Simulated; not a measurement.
## Run report: LaZr15S48, single-point calculation (part 1 of 2)

The run: single-point calculation of LaZr15S48 (defect cell, 64 atoms in the cell). Method and program: DFT PBE, scalar-relativistic, plane waves, PAW, spin-polarised.

The structure derives from a Materials Project entry.

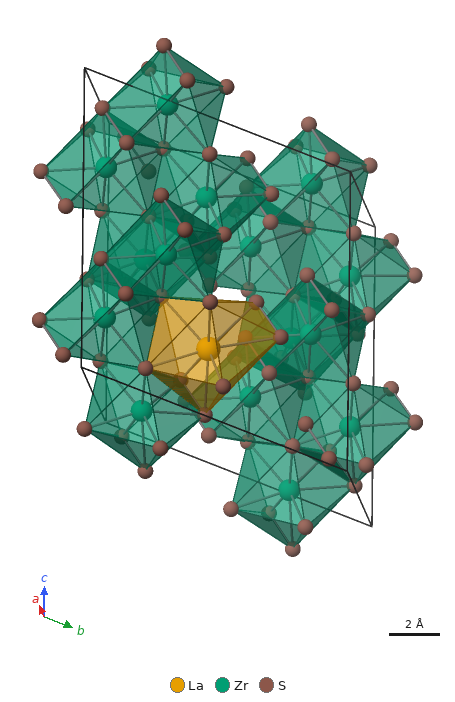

Fig. 1: The input geometry (polyhedral view of the cell of the calculation, seen at an oblique angle; polyhedra are completed across the faces of the cell).

Input
```yaml
crystal:
  lattice:
    - [-3.990267, 3.651625, -9.120816]
    - [-6.366702, 3.651625, 9.120816]
    - [10.356969, 7.303249, 0.0]
  atoms:
    - { symbol: La, position: [0.7756490175, 0.4539875958, 0.260206089], spin: 0.03 }
    - { symbol: Zr, position: [0.2920807086, 0.9413398882, 0.2588285513] }
    - { symbol: Zr, position: [0.0501809686, 0.6941911592, 0.5138227532], spin: 0.02 }
    - { symbol: Zr, position: [0.5408453064, 0.1891511668, 0.5103833968] }
    - { symbol: Zr, position: [0.2992414139, 0.9348762316, 0.7582291113], spin: 0.02 }
    - { symbol: Zr, position: [0.7918340298, 0.4415160198, 0.7587158316] }
    - { symbol: Zr, position: [0.5380046172, 0.1837247444, 0.0035620263], spin: 0.02 }
    - { symbol: Zr, position: [0.0440710293, 0.6927180413, 0.007105637] }
    - { symbol: Zr, position: [0.7091931185, 0.0592638771, 0.240434118] }
    - { symbol: Zr, position: [0.2084901263, 0.5592683627, 0.2415301085] }
    - { symbol: Zr, position: [0.9597831868, 0.3099044769, 0.4909165786] }
    - { symbol: Zr, position: [0.4630986737, 0.8072221695, 0.4898990137] }
    - { symbol: Zr, position: [0.211710025, 0.555095957, 0.7412014917] }
    - { symbol: Zr, position: [0.7124564338, 0.0582127432, 0.7408690492] }
    - { symbol: Zr, position: [0.4619374315, 0.8052957852, 0.9916396927] }
    - { symbol: Zr, position: [0.956618546, 0.3088600022, 0.9911968213] }
    - { symbol: S, position: [0.880878681, 0.0588342983, 0.4046347288] }
    - { symbol: S, position: [0.379617215, 0.5558233777, 0.4050625499] }
    - { symbol: S, position: [0.1272427821, 0.3041994024, 0.6550481689] }
    - { symbol: S, position: [0.6333154995, 0.8074054725, 0.6550966542] }
    - { symbol: S, position: [0.3798476258, 0.5540905734, 0.9070842534] }
    - { symbol: S, position: [0.8802633549, 0.0578969232, 0.907003945] }
    - { symbol: S, position: [0.6301996995, 0.8075158647, 0.1589139932] }
    - { symbol: S, position: [0.1240310213, 0.3085593422, 0.1574717209] }
    - { symbol: S, position: [0.5754351252, 0.4242147008, 0.066492605], spin: 0.04 }
    - { symbol: S, position: [0.1231840732, 0.9447917084, 0.0952308297] }
    - { symbol: S, position: [0.8864710911, 0.7349137625, 0.3764524692], spin: 0.05 }
    - { symbol: S, position: [0.3757129888, 0.1933759367, 0.3453241349] }
    - { symbol: S, position: [0.129289092, 0.9513078512, 0.6028915137], spin: 0.06 }
    - { symbol: S, position: [0.6220705307, 0.4397782773, 0.5916260384] }
    - { symbol: S, position: [0.3610884241, 0.1834842145, 0.8355380219], spin: 0.06 }
    - { symbol: S, position: [0.8706790256, 0.6922549068, 0.8424401394] }
    - { symbol: S, position: [0.772634824, 0.2190496589, 0.1145685462] }
    - { symbol: S, position: [0.2827544235, 0.7261499614, 0.121804105] }
    - { symbol: S, position: [0.0373994821, 0.483297112, 0.3783261378] }
    - { symbol: S, position: [0.5310220061, 0.9743005463, 0.3709947047] }
    - { symbol: S, position: [0.2876399612, 0.7233868575, 0.6226994246] }
    - { symbol: S, position: [0.7823229916, 0.225974603, 0.622539293] }
    - { symbol: S, position: [0.5342327872, 0.9706014015, 0.8700162473] }
    - { symbol: S, position: [0.0312429149, 0.4749806605, 0.8705113201] }
    - { symbol: S, position: [0.7157161694, 0.2703721795, 0.3827206023], spin: 0.01 }
    - { symbol: S, position: [0.2234459286, 0.7762449183, 0.3802739902] }
    - { symbol: S, position: [0.9733297257, 0.5258848856, 0.6306100026] }
    - { symbol: S, position: [0.4719622692, 0.021684857, 0.6279769331] }
    - { symbol: S, position: [0.2233190684, 0.7719279467, 0.8778832643], spin: 0.01 }
    - { symbol: S, position: [0.7175745125, 0.2725529126, 0.8761130275] }
    - { symbol: S, position: [0.4683885001, 0.0209666399, 0.126150768] }
    - { symbol: S, position: [0.9735582109, 0.5295162446, 0.1243773494] }
    - { symbol: S, position: [0.4763058823, 0.3230051449, 0.1663220874], spin: 0.05 }
    - { symbol: S, position: [0.020448052, 0.8392167853, 0.1916312689] }
    - { symbol: S, position: [0.7865831933, 0.6326088851, 0.4751119487], spin: 0.05 }
    - { symbol: S, position: [0.2685806555, 0.0911884396, 0.4420938221] }
    - { symbol: S, position: [0.0286807562, 0.8523258213, 0.7016320402], spin: 0.06 }
    - { symbol: S, position: [0.5211969063, 0.3436329231, 0.6945822999] }
    - { symbol: S, position: [0.2607334487, 0.0843426267, 0.9343916915], spin: 0.06 }
    - { symbol: S, position: [0.7738070094, 0.5927051332, 0.9448736828] }
    - { symbol: S, position: [0.980089006, 0.1616376284, 0.3051167848] }
    - { symbol: S, position: [0.4808616091, 0.6549564733, 0.3039309076] }
    - { symbol: S, position: [0.2315212619, 0.404692247, 0.5561231601] }
    - { symbol: S, position: [0.7334712777, 0.9102976364, 0.5560922576] }
    - { symbol: S, position: [0.4831218546, 0.6538200717, 0.8072926511] }
    - { symbol: S, position: [0.9828258676, 0.1593207673, 0.8079738614] }
    - { symbol: S, position: [0.7329745264, 0.9058777139, 0.0580855016] }
    - { symbol: S, position: [0.2263596678, 0.4069525341, 0.0564959763] }
magnetization:
  spin_polarized: true
basis:
  ecutwfc: 420
  fft_grid_basis: typed
kpoints:
  mp_grid: { grid: [1, 1, 1] }
hamiltonian:
  xc: pbe
  pseudopotentials: { kind: paw }
scf:
  occupations: { method: gaussian, width: 0.05 }
  n_extra_bands: 23
output:
  forces: true
  stress: false
  eigenvalues: true
  bader: false
  write_density: false
  volumetric_format: npy
  populations: true
  band_densities:
    - { e_range: [-0.69, -0.08] }
    - { e_range: [0.08, 0.69] }
    - { e_range: [1.15, 1.94] }
  dos:
    e_range: [-30, 8]
    de: 0.02
    method: { smearing: { sigma: 0.03, scheme: gaussian } }
    projected: { site_lists: { La: [La], S: [S], Zr: [Zr] } }
checkpoint:
  read: start.run
  write: ck
  compress: false
  write_wavefunctions: false
  write_every: 100000
```

Run as:
```bash
dft run input.yaml --threads 8 --pin off --max-ram 16384MiB --backend cpu --events-out ev --progress --plain --runs-dir out
```

Log
```
Warning: the band count 263 (scf.n_extra_bands) hosts the net moment |M| = 0.5400 μB (N_el = 479) but caps the reachable moment at 2·n_bands − N_el = 47.0000 μB, below the 304 bands that the automatic rule leaves for it — a moment growing past the seed, or the majority channel's smearing tail, pins there with fewer empty majority states than that count leaves; raise or omit scf.n_extra_bands unless the cap is intended
Warning: checkpoint.read: spin seed differs: saved afaffac13b28…, current 6dff05f80f50…; the loaded state replaces the seed-built initial guess (but the starting_ns of a DFT+U solve that opens without the state's occupation matrices), so the run may converge into the producing seed's basin, or, where the symmetry group that follows from this deck's starting moments and starting_ns does not hold the saved magnetisation, lose that magnetisation at its first build. Where atoms have moved since the state was saved, this difference can also decide whether moments are moved with them. A self-consistent run of this deck without the state starts from its starting moments and, under a DFT+U term, its starting_ns
La: projections on atomic orbitals take those of the free atom [Kr 4d10] 4f0 5s2 5p6 5d1 6s2, of charge +0.00 (hamiltonian.pseudopotentials.projection_atoms); the dataset's partial waves leave at most 1.9e-5 of an orbital's norm unspanned inside its sphere
scf.n_extra_bands = 23 over 240 filled bands (N_el = 479.0): the run solves 263 bands
Engine: dft, aarch64-unknown-linux-gnu
Pseudopotentials: kind: paw
Pseudopotential: La, paw, valence charge 11, recommended cutoff 420 eV (normal), La.paw
Pseudopotential: Zr, paw, valence charge 12, recommended cutoff 420 eV (normal), Zr.paw
Pseudopotential: S, paw, valence charge 6, recommended cutoff 420 eV (normal), S.paw
Functional definition: PBE
  parameter kappa = 0.804
  parameter beta = 0.06672455060314922
  exchange = pbe_x(kappa = kappa, mu = beta*pi^2/3)
  correlation = pbe_c(beta = beta)
Crystal: 64 atoms, lattice volume = 1379.788 Å³
Basis set: ecut = 420 eV, 27007 PW (Γ), exchange–correlation on 144×160×180 points (8 copies of the dense FFT grid, shifted against one another)
Bands: 263, of which v1, the nominal top of the filled ones, is band 240 counted from 1 (239 counted from 0)
Symmetry: 1 space group operations
Space group: P1 (ITA 1), of the structure as read, at distance tolerance 1.1e-4 Å
Magnetic group: BNS 1.1 (UNI 1), of the structure as read, at distance tolerance 1.1e-4 Å
k-points: 1
Non-local potential: La, projectors of the file, l = 0: 3, l = 1: 2, l = 2: 2, l = 3: 3
Non-local potential: Zr, projectors of the file, l = 0: 3, l = 1: 2, l = 2: 2, l = 3: 2
Non-local potential: S, projectors of the file, l = 0: 2, l = 1: 2, l = 2: 2
PAW form: soft (Blöchl's): semilocal exchange-correlation on the pseudo side does not see the compensation charge
PAW one-centre angular grid: La, 590 points (default); XC on 64 Gauss nodes
PAW one-centre angular grid: Zr, 590 points (default); XC on 64 Gauss nodes
PAW one-centre angular grid: S, 110 points (default); XC on 64 Gauss nodes
Initial density: read from a saved state, or passed on in memory by an earlier SCF of this step, an earlier step, the calling program or the single point that the run made first
Stability of the state it starts from, as read at its close in the collinear treatment: not read negative (Ritz values of 1 − χ₀K, real part plus size of imaginary part, from 1.0 to 1.1, by its mixing steps under no symmetry); its run was given moments
Starting moments: Σ|m| = 0.54 μB on 14 of 64 sites; this step starts from the density that it was given
Initial wavefunctions: pseudopotential atomic-orbital guess
Functional: x = pbe(κ = 0.804, μ = 0.2195149727645171), c = pbe(β = 0.06672455060314922)
iter 1 solved again at ethr=1.06e-7 eV; its pass at ethr=3.10e-3 eV (dr2=5.09e-4 eV) is discarded
SCF iter   1: F=—  HF=-112384.485701 eV  |F-HF|=—  |Δ(HF+E_count)|=         —  Δρ=6.56e-7 (↑6.53e-7 ↓6.56e-7)  dr2=5.92e-8  dr2_m=4.29e-11  M=0.992 μB ∫|m|=1.115 μB  β_m=0.30  ethr=1.06e-7  ⟨swp⟩=3.5  Hψ=3813  notcnv=0
eigensolver tolerance schedule: the retry pair's looser diagonalisation over-reported the residual by 8597.64 of it (diagonalisation noise at 0.42 of the residual, at the tolerance the schedule requests for it); recorded, not acted on — ethr = c·dr2/N_el stays at c = 1.0e-1
preconditioner: auto → Resta (q_TF=auto, 2.287 Å⁻¹)  ε∞=7.0  [insulator: Δε(μ)=0.186 eV  Ē_g=7.687 eV  σ=0.050 eV  W_gap=0.99  n_scr=284 (ndim 8)  ℏωp=18.9 eV  f_vac=0.024  D(μ)=0.70/eV (n_scr^D=0)  ε∞_Penn≈7.0]
spin=Collinear: Resta preconditioning applied to the charge; magnetization (m = ρ↑ − ρ↓) channel mixes plain (no charge-response kernel on spin).
SCF iter   2: F=—  HF=-112384.486824 eV  |F-HF|=—  |Δ(HF+E_count)|=   1.12e-3  Δρ=3.03e-7 (↑2.97e-7 ↓3.03e-7)  dr2=1.07e-8  dr2_m=2.19e-11  M=0.992 μB ∫|m|=1.115 μB  β_m=0.31  ethr=1.24e-11  ⟨swp⟩=10.0  Hψ=2308  notcnv=0
SCF iter   3: F=-112384.486824 eV  HF=-112384.486824 eV  |F-HF|=3.48e-9  |Δ(HF+E_count)|=   1.67e-9  Δρ=2.23e-7 (↑2.20e-7 ↓2.23e-7)  dr2=5.80e-9  dr2_m=1.07e-11  M=0.992 μB ∫|m|=1.115 μB  ethr=2.24e-12  ⟨swp⟩=1.0  Hψ=1062  notcnv=0
SCF 1 converged in 3 iterations: F = -112384.486824 eV  dr2 = 5.80e-9
  greatest PAW one-centre occupation: 0.995 electrons in one spin orbital (limit 2), on the Zr atom at site 4 (counted from 0), in its partial waves of l = 0
NSCF: frozen V_eff on 1 k-points
SCF converged after 3 iterations
Magnetization: 0.9916 μB (239.9958 up, 239.0042 down)
Absolute magnetization: 1.1172 μB (∫|ρ↑−ρ↓|, with the PAW one-centre terms)
Spin contamination: 0.0014 ħ² per cell (⟨S²⟩ above its minimum at these occupations)
Per-site moments (μB) at R_I (Å): [(0.02506084606393493, 1.1813811332197603), (0.0007245126631270015, 1.0751817815198916), (0.015401696919019292, 1.0539383709094514), (0.0005054141003797237, 1.072659180837828), (0.02208701332213069, 1.0566080856938977), (0.0006432156307353003, 1.0768568296061307), (0.016592452955440394, 1.054256500692746), (0.0006182468461515202, 1.0744858124161238), (0.0011248444610099388, 1.0780616539942396), (0.0009790263403834222, 1.0761394283197965), (0.0020350534698193395, 1.0771089164353551), (0.00032781618473585273, 1.0765694384665205), (0.0012023723884394316, 1.0763661704510175), (0.0008377489410551725, 1.073712516798445), (0.0004453009947718872, 1.074921492732124), (0.001614116969365689, 1.0744127792734792), (0.00020366285536281935, 0.858571117241797), (0.00019987155086885965, 0.859097555155818), (-0.000152627242649672, 0.8583754623635592), (0.0005745538877542661, 0.8581438035895406), (0.0003296377283359077, 0.8583576160291545), (0.0004970405517567202, 0.8583205787775136), (-0.00012033529867569676, 0.8584155098675519), (0.000678528665589348, 0.8583612936843453), (0.04424395955908192, 0.855501226218585), (-0.000191455434365765, 0.8586007679411364), (0.049190565326404444, 0.8546715141952601), (-0.0002590229617372243, 0.8586646149169355), (0.05914724293075432, 0.8474250565456861), (-0.00029552115101188277, 0.8586832995214951), (0.05545968518551199, 0.8478989726940194), (-0.00022703003363645937, 0.8586689652593729), (-0.0011805599698300917, 1.054256500692746), (-7.396454485946939e-5, 1.0788412699650058), (-0.0009102782054632439, 1.0539383709094514), (0.0001277299844184857, 1.076706052273339), (-0.0011835750891903546, 1.058125245074198), (-8.774015338413285e-5, 1.0780659472550151), (-0.0010362793078676532, 1.0566080856938977), (5.446182659265674e-5, 1.0768568296061307), (0.00597800484849387, 1.0776184664119846), (0.0025374381078222905, 1.077474746365705), (0.0037095282769116587, 1.077669955485252), (0.003959690397274472, 1.078236232832559), (0.005256263876899511, 1.0781710438963636), (0.002975269822369024, 1.0777940298866322), (0.004519667583225021, 1.0795057756638902), (0.0035933572290832573, 1.0780208278798453), (0.04538672498740353, 0.855501226218585), (-0.00025100064051558526, 0.8586007679411364), (0.05054106922639325, 0.8546715141952601), (-0.0001826705842457364, 0.8586646149169355), (0.06129490752179742, 0.8474250565456861), (-0.0002388412247778319, 0.8586832995214951), (0.057849089234579744, 0.8478989726940194), (-0.00031275061849182415, 0.8586689652593729), (0.0018238286244249167, 0.858571117241797), (-2.5411081756531383e-5, 0.859097555155818), (0.0015772637275614685, 0.8583754623635592), (-2.2668307115998465e-6, 0.8581438035895406), (0.0012360608094008597, 0.8583576160291545), (-4.419196166428922e-5, 0.8583205787775136), (0.00164276896180433, 0.8584155098675519), (-3.171664758150451e-5, 0.8583612936843453)]
Free energy (F): -112384.486824 eV
Harris-Foulkes:  -112384.486824 eV  (|F-HF|=3.48e-9)
Internal energy: -112384.485945 eV  (E = F + TS)
E sigma→0 (E₀):  -112384.486384 eV
Entropy (-TS):   -0.000879 eV (-0.014 meV/atom)
Fermi energy:    7.167734 eV
```

The run behind this (64 atoms in its input, 3 SCF iterations) took 44 s of wall time on 8 threads of Arm Neoverse N1, with a peak memory of 3.6 GiB. The machine was shared, and the program was a development build.
